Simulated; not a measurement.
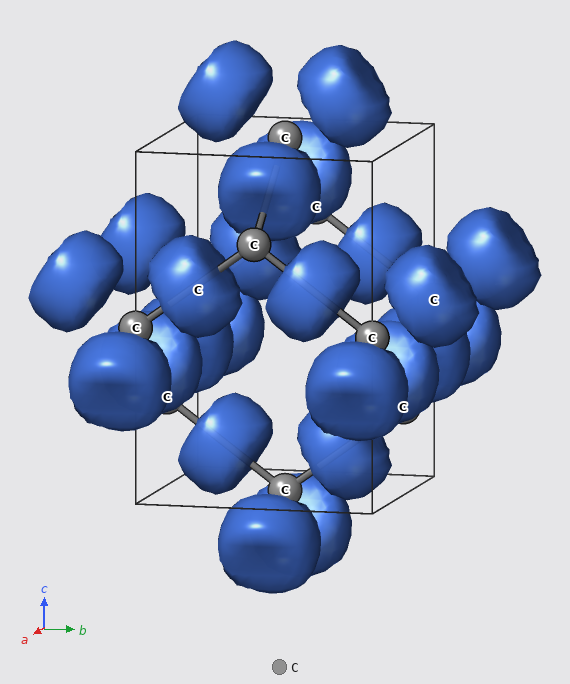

Figure 1: C. Isosurface of the ELF at 0.7 (blue), seen slightly off an axis. Core shells and regions of very low density are left out. Sticks mark near contacts.

Space group I4₁/amd; changed on purpose from its base cell (strain -0.030 along x and y, +0.000 along z, atoms carried along); computed pressure about 32 GPa in this cell.

These are results of an electronic-structure code, DFT PBE, scalar-relativistic, plane waves, PAW, not measurements.

In a PAW calculation such maps are meaningful between the atoms, not at the nuclei.

### Describe the localisation domains.

The surface consists of eight regions between bonded C–C atoms (shared pairs), counted in one cell of 4 atoms. Any copies at cell faces, edges or corners count once. Along the contacts the grid gives the following. C–C (1.51 Å): the ELF peaks at about 0.95 between the atoms; localised, covalent bonding.

### Metal or insulator at this level of theory?

It is gapped, with a Kohn–Sham gap of 3.9 eV on the k-point mesh (the band edges may lie off the mesh, which would make the gap smaller).

Cost: the PBE single point behind this (2 atoms in its input) took 1.3 s on one thread of Intel Xeon Platinum 8488C (Sapphire Rapids), with a peak memory of 0.3 GiB. The host was shared with other jobs. The program was a development build.
